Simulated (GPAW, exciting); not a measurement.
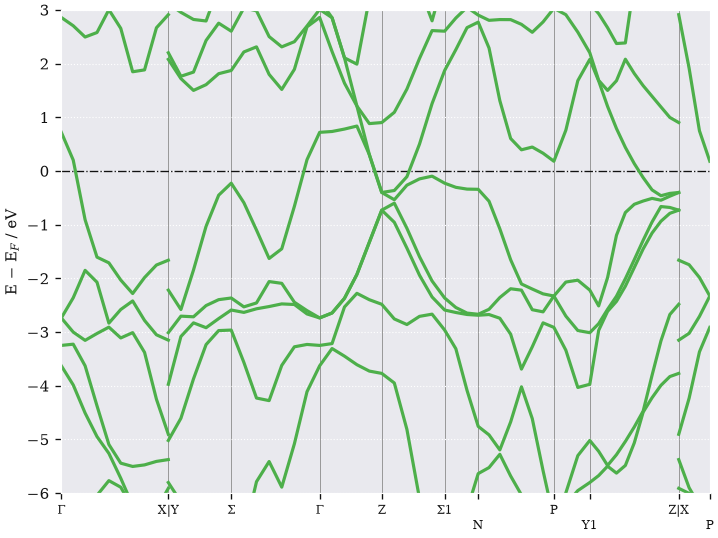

Band structure. Energies are counted from the Fermi level. The path has few k points, so lines between them are rough.

Which system does the plot belong to?
A. Ni₃Si, space group Pm-3m (No. 221), 4 atoms in the cell (cubic a = 3.542 Å); PBEsol
B. MgS, space group Immm (No. 71), close to Fm-3m, 2 atoms in the primitive cell (a = 3.68 Å, b = 3.68 Å, c = 3.66 Å, α = 60.17°, β = 60.17°, γ = 60.33°); PBEsol
C. WSi₂, space group I4/mmm, 3 atoms in the primitive cell (a = 3.214 Å, c = 7.830 Å (tetragonal axes)); PBEsol
D. Al, space group P6/mmm, 2 atoms in the cell (a = 4.492 Å, c = 2.723 Å (hexagonal axes)); AM05

Answer. C. A metal: bands cross the Fermi level along this path. At Γ the nearest levels lie 2.74 eV below and 0.72 eV above the Fermi level. A body-centred tetragonal lattice: the path Γ–X|Y–Σ–Γ–Z–Σ1–N–P–Y1–Z|X–P runs through the special points of its Brillouin zone.

Level of theory: PBEsol, PAW data sets generated in the run's folder for this functional, no spin polarisation, no spin-orbit coupling, 8×8×8 k mesh, 600 eV cutoff, Fermi-Dirac smearing of 0.05 eV; code GPAW 26.7.0.

Spin-orbit coupling is left out, which matters for W. The k mesh is thin for a metal, so its Fermi level is uncertain. Bands are joined in order of energy, so crossings between the computed points show as kinks or gaps. In reduced coordinates of the cell that was run, X is (0, 0, 0.5), Y is (−0.084, 0.084, 0.5), Σ is (−0.292, 0.292, 0.292), Z is (0.5, 0.5, −0.5), Σ1 is (0.292, 0.708, −0.292), N is (0, 0.5, 0), P is (0.25, 0.25, 0.25) and Y1 is (0.5, 0.5, −0.084).

Wall-clock times: PBEsol band structure in GPAW (3 runs, 2 to 4 atoms), 81 s to 1.7 min each. They ran on one thread of Arm Neoverse V1 or Intel Xeon 6975P-C (Granite Rapids). The hosts were shared, so the times are rough.
